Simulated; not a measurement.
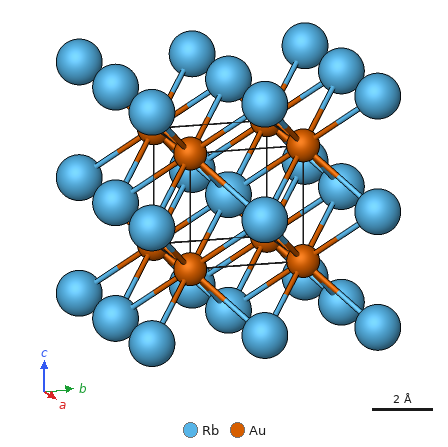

A ball-and-stick rendering, viewed slightly off an axis. The frame is the conventional unit cell; atoms at its boundary are shown with their periodic copies. Neighbours across the faces are drawn wherever a bond reaches them.

The composition is RbAu.

**What is the name of this structure type?**

Caesium chloride (CsCl, B2) type.

**How many neighbours does Au have, and of what kind?**

Eight Rb in a cubic arrangement at about 3.5 Å.

**Which atoms are bonded to Rb?**

Eight Au in a cubic arrangement at about 3.5 Å.

**What extended units do the bonds make?**

The bonds build a three-dimensional framework.

The structure comes from a measured structure from the Crystallography Open Database. The cell was then strained or its atoms displaced on purpose. It went into a calculation with the program.

A run of the calculation behind this (2 atoms in its input) took 3.2 s of wall time on one thread of Arm Neoverse V2. The host was shared with other jobs. The program was a development build.
